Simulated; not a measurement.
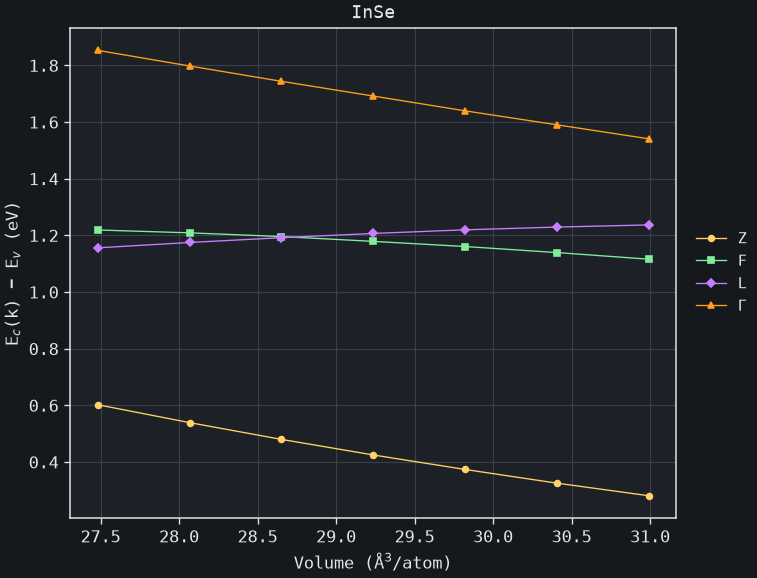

Lowest conduction level at each named k point, counted from the valence-band top at Z. In reduced coordinates of the cell that was run, Z is (0.5, 0.5, 0.5), F is (0.5, 0.5, 0) and L is (0.5, 0, 0).

System: InSe, space group R3m (No. 160), 4 atoms in the primitive cell. The cell is scaled at fixed shape and fractional positions. At 29.24 Å³/atom, a = 4.000 Å, c = 25.320 Å (hexagonal axes). Level of theory: PBE, SPMS NC, no spin polarisation, no spin-orbit coupling, 8×8×8 k mesh, 816 eV cutoff.

### How does each level move from 27.48 Å³/atom to 30.99 Å³/atom?

Z falls by 0.32 eV, F falls by 0.10 eV, L rises by 0.08 eV and Γ falls by 0.31 eV.

### What are the deformation potentials dE/d ln V?

Straight lines against ln V have slopes of −2.7 eV at Z, −0.9 eV at F, +0.7 eV at L and −2.6 eV at Γ.

### Which of these conduction levels is lowest, and does that change?

The lowest is the one at Z, over the whole range, so among these points the gap stays direct.

The values:
| volume | Z (eV) | F (eV) | L (eV) | Γ (eV) | pressure (GPa) |
| --- | --- | --- | --- | --- | --- |
| 27.48 Å³/atom | 0.60 | 1.22 | 1.16 | 1.85 | 7.0 |
| 28.07 Å³/atom | 0.54 | 1.21 | 1.18 | 1.80 | 5.5 |
| 28.65 Å³/atom | 0.48 | 1.20 | 1.19 | 1.74 | 4.1 |
| 29.24 Å³/atom | 0.42 | 1.18 | 1.21 | 1.69 | 2.9 |
| 29.82 Å³/atom | 0.37 | 1.16 | 1.22 | 1.64 | 1.8 |
| 30.41 Å³/atom | 0.33 | 1.14 | 1.23 | 1.59 | 0.9 |
| 30.99 Å³/atom | 0.28 | 1.12 | 1.24 | 1.54 | 0.0 |

Spin-orbit coupling is left out, which matters for In and Se. LDA, GGA and most meta-GGA functionals understate gaps.

Wall-clock times with 4 atoms in the input: PBE single point (6 runs), 12 to 23 s each on 2 threads of Intel Xeon Platinum 8581C (Emerald Rapids); PBE band structure, 53 s on 2 threads of Arm Neoverse V2. Launch command: `dft run input.yaml --threads 2 --pin off --max-ram 5120MiB --backend cpu --events-out ev --progress --plain --runs-dir out`. The times give a sense of scale, and aren't a controlled comparison. The hosts were shared, so the times are rough. The program was a development build.
